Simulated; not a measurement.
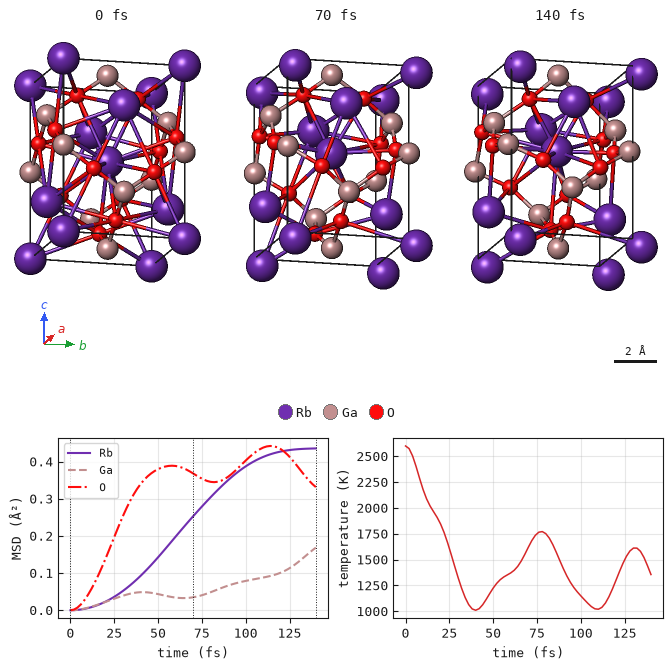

A Born-Oppenheimer molecular dynamics run of a 16-atom cell of RbGaO₂ (set up in Fd-3m), 140 fs long. Frames and the history of the run. The picture is a ball-and-stick view of the simulation cell, seen from a free direction. Bonds to atoms that aren't drawn are left out.

Computed with an electronic-structure code, DFT PBE, scalar-relativistic, plane waves, PAW. Settings: plane-wave cutoff 420 eV; k-point mesh 2 × 2 × 1; Fermi-Dirac smearing 0.224 eV; volume 1.1 times that of the reference cell; constant energy (NVE); velocities drawn for 2600 K; time step 2 fs.

> What do the frames and curves show?

Over the second half the temperature averages 1402 K (spread ±243 K). The first frame carries almost no forces, so kinetic energy first flows into potential energy: the temperature drops from 2600 to 1010 K within 40 fs, and without a thermostat its mean stays below the start. The potential energy in the second half lies on average 145 meV per atom above the first frame. The mean pressure there is −3.3 GPa. In the second half of the run the atoms are, in the root-mean-square, this far from where they began (common drift taken out): O 0.62 Å, Rb 0.62 Å, Ga 0.30 Å. The run lasts only 140 fs, too short to tell vibration from diffusion. The total energy stays between 0 and 0.59 meV per atom of its start. A straight-line fit has a slope that amounts to −0.03 meV per atom over 140 fs (under 0.1 % of the mean kinetic energy), and the ripple about it is 0.3 % of the kinetic energy's fluctuation. With a drift under 2 % and a ripple under 7 %, the integration is accurate.

The run took about 9 core-minutes on a shared host.
